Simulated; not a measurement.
Consider BC$_{7}$.

Input

```
crystal:
  lattice:
    - [3.6009608368, 0.0, 0.0]
    - [0.0, 3.6009608368, 0.0]
    - [0.0, 0.0, 3.6009608368]
  atoms:
    - { symbol: B, position: [0.0100238643, -0.0021307856, -0.0018522811] }
    - { symbol: C, position: [0.0100238643, 0.4978692144, 0.4981477189] }
    - { symbol: C, position: [0.4298329502, 0.5149154989, 0.0129659676] }
    - { symbol: C, position: [0.5100238643, -0.0021307856, 0.4981477189] }
    - { symbol: C, position: [0.7550635876, 0.7429089377, 0.2531079956] }
    - { symbol: C, position: [0.7550635876, 0.2528294911, 0.7431874422] }
    - { symbol: C, position: [0.264984141, 0.7429089377, 0.7431874422] }
    - { symbol: C, position: [0.264984141, 0.2528294911, 0.2531079956] }
basis:
  ecutwfc: 420
kpoints:
  mp_grid: { grid: [10, 10, 10] }
hamiltonian:
  xc: pbesol
scf:
  occupations: { method: gaussian, width: 0.15 }
output:
  forces: true
  stress: true
  eigenvalues: true
  write_density: true
  write_potential: true
  elf: true
  volumetric_format: npy
relax:
  adjacent_minimum: "off"
  f_tol: 0.01
  max_steps: 80
  cell: { stress_tol: 0.1 }
```

Launched as:

```sh
dft run input.yaml --threads 2 --pin off --max-ram 5120MiB --backend cpu --events-out ev --progress --plain --runs-dir out
```

Below, planes, directions and counts refer to the conventional cell (a = 3.60 Å, b = 3.60 Å, c = 3.60 Å, α = 90.00°, β = 90.00°, γ = 90.00°).

The fields are those of the relaxed geometry.

Space group P-43m; a structure from a database of computed crystals, not necessarily the ambient phase; changed on purpose from its base cell (atom 3 moved 0.30 A; relaxed back); computed without spin polarisation.

Computed with DFT PBEsol, scalar-relativistic, plane waves, PAW.

### What can the converged valence pseudo-density and electron localisation function tell about the bonding?

C–C (1.55 Å): the density is about 1.6 e/Å³ at the midpoint; the ELF peaks at about 0.95 between the atoms.
B–C (1.59 Å): ρ at the midpoint is about 1.3 e/Å³; the ELF peaks at about 0.95 between the atoms.

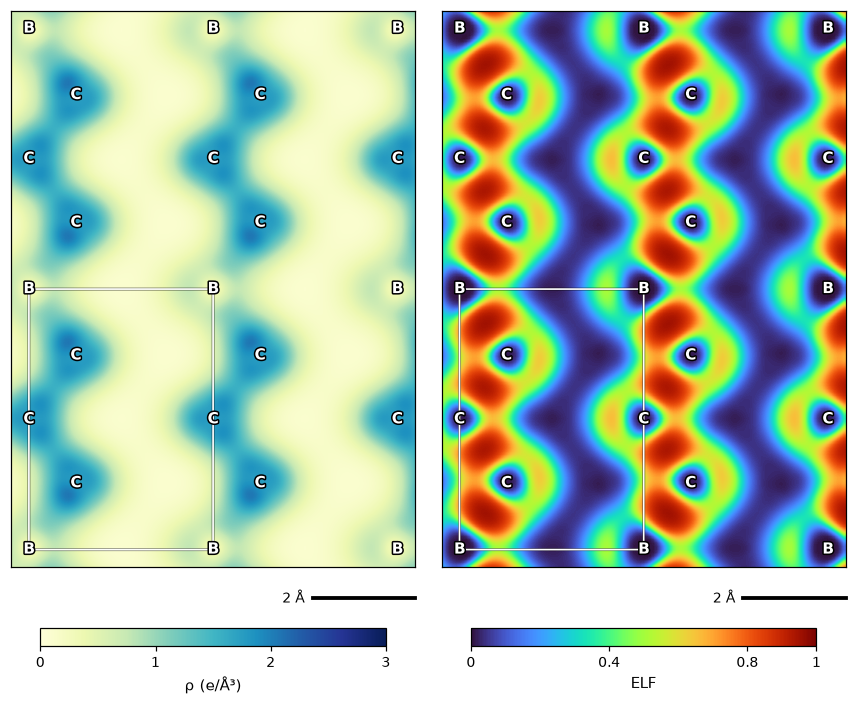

Computed valence pseudo-density and electron localisation function on the (11̄0) plane of the conventional cell, in this order. 

The density is the valence pseudo-density of a PAW calculation; it isn't the true density close to the nuclei.

The PBEsol cell relaxation behind this (8 atoms in its input) took 3.1 min of wall time on 2 threads of Intel Xeon Platinum 8375C (Ice Lake), with a peak memory of 0.87 GiB. The host was shared with other jobs. The program was a development build.
